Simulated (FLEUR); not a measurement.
**SiC: 5 runs along one coordinate**

System: SiC (4 atoms in the cell).
Method: Kohn-Sham DFT of a periodic cell, r2SCAN, all-electron, no spin polarisation (FLEUR MaX-R8.1 (later development tree)).

The 5 runs differ only in the geometry, by an even scaling of the cell at fixed fractional positions. The structure derives from an entry of the Crystallography Open Database.

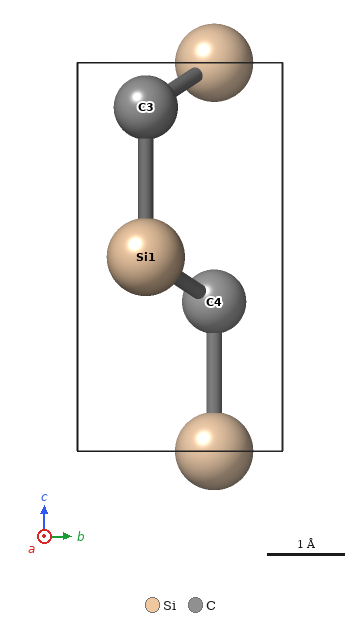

Figure 1. The structure of run 3 (ball-and-stick view of the cell of the calculation, along the a axis; atoms are numbered from 1 in the order of the input).

## Input of run 3
```
<?xml version="1.0" encoding="UTF-8" standalone="no"?>
<fleurInput fleurInputVersion="0.39">
   <comment>
      SiC                                                                                                 
   </comment>
   <calculationSetup>
      <cutoffs Kmax="5.76" Gmax="17.9" GmaxXC="17.9" numbands="0"/>
      <scfLoop itmax="60" minDistance="0.00001" maxIterBroyd="15" imix="Anderson" alpha="0.05" precondParam="0.0" spinf="2.0" sdNocoIR="T"/>
      <coreElectrons ctail="F" frcor="F" kcrel="0" coretail_lmax="0"/>
      <xcFunctional name="LibXC" relativisticCorrections="F">
         <LibXCName exchange="mgga_x_r2scan" correlation="mgga_c_r2scan"/>
         <AuxGGA exchange="117" correlation="130"/>
      </xcFunctional>
      <magnetism jspins="1"/>
      <soc l_soc="F" theta="0.0" phi="0.0" spav="F"/>
      <expertModes spex="0" secvar="F"/>
      <geometryOptimization l_f="F" forcealpha="1.0" forcemix="BFGS" epsdisp="0.00001" epsforce="0.00001"/>
      <ldaU l_linMix="F" mixParam="0.05" spinf="1.0"/>
   </calculationSetup>
   <cell>
      <bzIntegration valenceElectrons="32.0" mode="hist" fermiSmearingEnergy="0.00183747">
         <kPointListSelection listName="default-1"/>
         <!-- k-points included here -->
         <xi:include xmlns:xi="http://www.w3.org/2001/XInclude" href="kpts.xml"> </xi:include>
      </bzIntegration>
      <!-- symmetry operations included here -->
      <xi:include xmlns:xi="http://www.w3.org/2001/XInclude" href="sym.xml"> </xi:include>
      <bulkLattice scale="1.0000000000">
         <bravaisMatrix>
            <row-1>    5.8127975592696002     0.0000000000000000     0.0000000000000000</row-1>
            <row-2>   -2.9063987796348001     5.0340303533063020     0.0000000000000000</row-2>
            <row-3>    0.0000000000000000     0.0000000000000000     9.5393374769807995</row-3>
         </bravaisMatrix>
      </bulkLattice>
   </cell>
   <atomSpecies>
      <species name="Silicon (Si)" element="Si" atomicNumber="14">
         <mtSphere radius="1.7" gridPoints="579" logIncrement="0.019"/>
         <atomicCutoffs lmax="8" lnonsphr="6"/>
         <electronConfig flipSpins="F">
            <coreConfig>(1s1/2)</coreConfig>
            <valenceConfig>(2s1/2) (2p1/2) (2p3/2) (3s1/2) (3p1/2) (3p3/2)</valenceConfig>
            <stateOccupation state="(3p1/2)" spinUp="0.333333" spinDown="0.333333"/>
            <stateOccupation state="(3p3/2)" spinUp="0.666667" spinDown="0.666667"/>
         </electronConfig>
         <energyParameters s="3" p="3" d="3" f="4"/>
         <lo type="SCLO" l="0" n="2" eDeriv="0"/>
         <lo type="SCLO" l="1" n="2" eDeriv="0"/>
         <lo type="SCLO" l="2" n="3" eDeriv="2"/>
         <lo type="SCLO" l="3" n="4" eDeriv="2"/>
      </species>
      <species name="Carbon (C)" element="C" atomicNumber="6">
         <mtSphere radius="1.47" gridPoints="503" logIncrement="0.02"/>
         <atomicCutoffs lmax="8" lnonsphr="6"/>
         <electronConfig flipSpins="F">
            <coreConfig>(1s1/2)</coreConfig>
            <valenceConfig>(2s1/2) (2p1/2) (2p3/2)</valenceConfig>
            <stateOccupation state="(2p1/2)" spinUp="0.333333" spinDown="0.333333"/>
            <stateOccupation state="(2p3/2)" spinUp="0.666667" spinDown="0.666667"/>
         </electronConfig>
         <energyParameters s="2" p="2" d="3" f="4"/>
         <lo type="SCLO" l="0" n="2" eDeriv="2"/>
         <lo type="SCLO" l="1" n="2" eDeriv="2"/>
         <lo type="SCLO" l="2" n="3" eDeriv="2"/>
      </species>
   </atomSpecies>
   <atomGroups>
      <atomGroup species="Silicon (Si)">
         <relPos label="                   1">-1.000/3.000 1.000/3.000 1.000/2.000</relPos>
         <relPos label="                   2">1.000/3.000 -1.000/3.000 .0000000000</relPos>
         <force calculate="T" relaxXYZ="TTT"/>
      </atomGroup>
      <atomGroup species="Carbon (C)">
         <relPos label="                   3">-1.000/3.000 1.000/3.000 -.1150000000</relPos>
         <relPos label="                   4">1.000/3.000 -1.000/3.000 .3850000000</relPos>
         <force calculate="T" relaxXYZ="TTT"/>
      </atomGroup>
   </atomGroups>
   <output dos="F" band="F" slice="F">
      <checks vchk="F" cdinf="F"/>
      <bandDOS minEnergy="-.5*Htr" maxEnergy="0.5*Htr" sigma="0.015" storeEVData="T"/>
      <vacuumDOS vacdos="F" integ="F" star="F" nstars="0" locx1="0.0" locy1="0.0" locx2="0.0" locy2="0.0" nstm="0" tworkf="0.0"/>
      <unfoldingBand unfoldBand="F" supercellX="1" supercellY="1" supercellZ="1"/>
      <plotting iplot="0" polar="F">
         <plot TwoD="T" vec1="  1.0  0.0  0.0" vec2="  0.0  1.0  0.0" vec3="  0.0  0.0  1.0" zero="  0.0  0.0  0.0" file="plot"/>
      </plotting>
      <chargeDensitySlicing numkpt="0" minEigenval="0.0" maxEigenval="0.0" nnne="0" pallst="F"/>
      <specialOutput eonly="F"/>
      <moessbauerParams electricFieldGradient="T" isomerShift="T" coreHyperfine="T" valenceHyperfine="T"/>
      <magneticCircularDichroism mcd="F" energyLo="-10.0" energyUp="0.0"/>
   </output>
  <!-- We include the file relax.xml here to enable relaxations (see documentation) -->
  <xi:include xmlns:xi="http://www.w3.org/2001/XInclude" href="relax.xml"> <xi:fallback/> </xi:include>
</fleurInput>
```

Command:
```bash
inpgen -f crystal.txt -profile fastHighL; fleur_MPI
```

Run 4 has the same physical settings and fractional positions; its lattice vectors (Å) are:
```
   3.116478    0.000000    0.000000
  -1.558239    2.698949    0.000000
   0.000000    0.000000    5.114429
```

## Results, with one run withheld

| run | volume per atom (Å³) | free energy per atom, from the lowest run given (meV) | gap on the mesh (eV) |
| --- | --- | --- | --- |
| 1 | 9.721 | 30.31 | 2.77 |
| 2 | 9.927 | 13.29 | 2.80 |
| 3 | 10.341 | 0.00 | 2.86 |
| 4 | 10.755 | ? | ? |
| 5 | 10.961 | 23.00 | 2.89 |

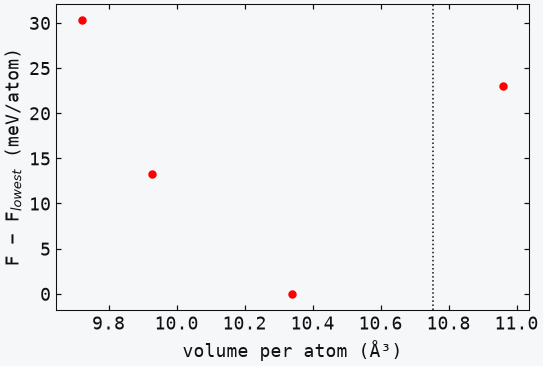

Figure 2. Free energy per atom of the runs given; the dotted line marks run 4.

Fit the runs given and predict run 4.

A quadratic polynomial in V^(−2/3) (the Birch–Murnaghan form), fitted to the 4 runs given, misses them by under 0.01 meV per atom. With x = V^(−2/3) − 0.21235 Å⁻², it reads F = 1.2357 + 1361.4 x + 3.7225e+05 x² (meV per atom). At run 4 it gives 10.38 meV per atom, and the run itself gives 10.32. The fit has its minimum at 10.353 Å³ per atom, where V d²F/dV² gives 227 GPa. Cell shape and fractional positions are held, so this is the stiffness under even scaling; the relaxed bulk modulus wasn't computed. The gap on the mesh lies between 2.77 eV (run 1) and 2.90 eV (run 4); run 4 has 2.90 eV. These are gaps of this functional on this mesh, which can miss the band edges; they aren't the measured gap.

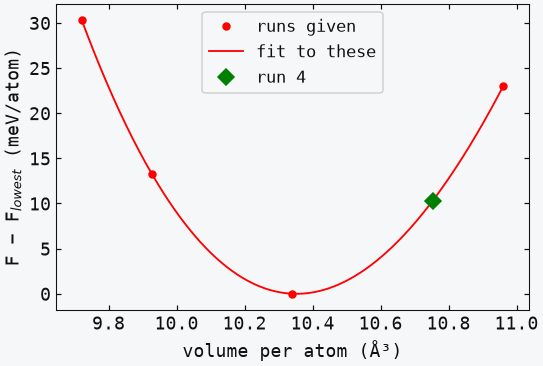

Figure 3. The fit and the withheld run.

## End of the output (run 4)
```
[...]
The functional 'Hammer, Hansen, and Norskov' is an exchange functional, it belongs to the 'GGA' family and is defined in the reference(s):
[1] B. Hammer, L. B. Hansen, and J. K. Nørskov.,  Phys. Rev. B 59, 7413 (1999)
The functional 'Perdew, Burke & Ernzerhof' is a correlation functional, it belongs to the 'GGA' family and is defined in the reference(s):
[1] J. P. Perdew, K. Burke, and M. Ernzerhof.,  Phys. Rev. Lett. 77, 3865 (1996)
[2] J. P. Perdew, K. Burke, and M. Ernzerhof.,  Phys. Rev. Lett. 78, 1396 (1997)
 Using same functional for VXC and EXC
Nuclear radius smaller than smallest radial mesh point for atom type 2 -- skipping its core isomer shift
Nuclear radius smaller than smallest radial mesh point for atom type 2 -- skipping its isomer shift

 Iteration:    16   Distance:       0.00001848 me/bohr^3
The functional 'Hammer, Hansen, and Norskov' is an exchange functional, it belongs to the 'GGA' family and is defined in the reference(s):
[1] B. Hammer, L. B. Hansen, and J. K. Nørskov.,  Phys. Rev. B 59, 7413 (1999)
The functional 'Perdew, Burke & Ernzerhof' is a correlation functional, it belongs to the 'GGA' family and is defined in the reference(s):
[1] J. P. Perdew, K. Burke, and M. Ernzerhof.,  Phys. Rev. Lett. 77, 3865 (1996)
[2] J. P. Perdew, K. Burke, and M. Ernzerhof.,  Phys. Rev. Lett. 78, 1396 (1997)
 Using same functional for VXC and EXC
Nuclear radius smaller than smallest radial mesh point for atom type 2 -- skipping its core isomer shift
Nuclear radius smaller than smallest radial mesh point for atom type 2 -- skipping its isomer shift

 Iteration:    17   Distance:       0.00001681 me/bohr^3
The functional 'Hammer, Hansen, and Norskov' is an exchange functional, it belongs to the 'GGA' family and is defined in the reference(s):
[1] B. Hammer, L. B. Hansen, and J. K. Nørskov.,  Phys. Rev. B 59, 7413 (1999)
The functional 'Perdew, Burke & Ernzerhof' is a correlation functional, it belongs to the 'GGA' family and is defined in the reference(s):
[1] J. P. Perdew, K. Burke, and M. Ernzerhof.,  Phys. Rev. Lett. 77, 3865 (1996)
[2] J. P. Perdew, K. Burke, and M. Ernzerhof.,  Phys. Rev. Lett. 78, 1396 (1997)
 Using same functional for VXC and EXC
Nuclear radius smaller than smallest radial mesh point for atom type 2 -- skipping its core isomer shift
Nuclear radius smaller than smallest radial mesh point for atom type 2 -- skipping its isomer shift

 Iteration:    18   Distance:       0.00000577 me/bohr^3

 ********************************************************************
 Run finished successfully
 Stop message:
   all done
 ********************************************************************
```

Cost: 5 timed runs behind this (r2SCAN equation of state; inputs of 4 atoms) took 9.4 to 14 min of wall time each (median 10 min), on one thread of Arm Neoverse V1. The hosts were shared, so the times are rough.
